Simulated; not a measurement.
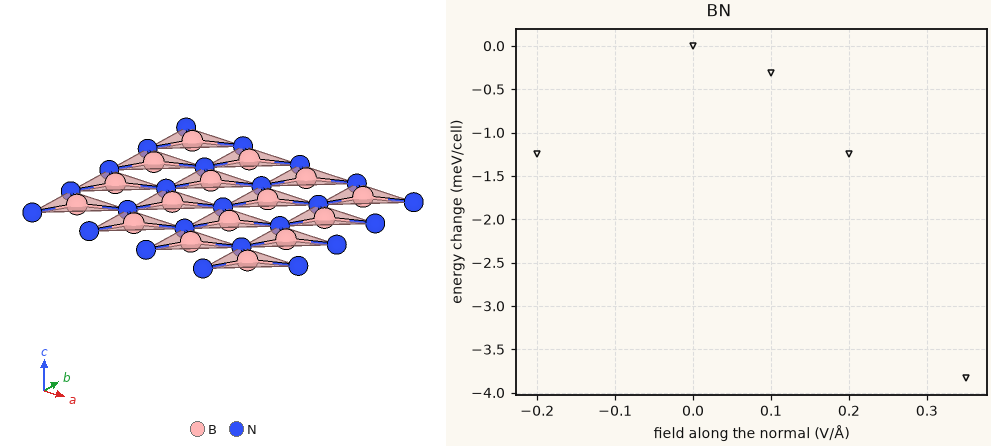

The figure shows the energy change against field along the normal for BN (a slab or sheet, periodic in two directions). The slab (repeated in the plane, vacuum cut away) is drawn beside the plot.

The given structure:
```xyz
2
Lattice="2.5088 0.0000 0.0000 -1.2544 2.1727 0.0000 0.0000 0.0000 26.0000" Properties=species:S:1:pos:R:3 pbc="T T T"
B     0.0000    0.0000   13.0000
N     1.2544    0.7242   13.0000
```

Computed with an electronic-structure code: a free-standing sheet in an external electric field along +c, atoms held, the sheet is isolated along c, plane waves with PAW datasets, Γ-centred k mesh. Level: PBE with D3(BJ), no spin polarisation.

wave cutoff 420 eV; k mesh 12×12×1; occupations Gaussian; smearing width 0.02 eV; cell kind slab; boundary isolated.

What polarisability and permanent dipole follow from the curve?

A parabola through the points at small field, E = −pF − αF²/2, gives a polarisability α of 0.063 e·Å²/V per cell and a dipole p of 0.000 e·Å, zero within the fit.

How does the energy change depend on the field?

Among the computed points it is highest at 0.00 V/Å and falls on both sides, to −1.25 meV/cell at −0.20 V/Å and −3.83 meV/cell at 0.35 V/Å, as the field polarises the system.

Note: xc potential rough in thin density.

Time and hardware: 4 timed runs behind this (PBE+D3(BJ) single point; inputs of 2 atoms) took 4.7 to 5 s of wall time each, on one thread (processor not recorded). Launch command: `dft run input.yaml --threads 1 --pin off --max-ram 3072MiB --backend cpu --events-out ev --progress --plain --runs-dir out`. The program was a development build.
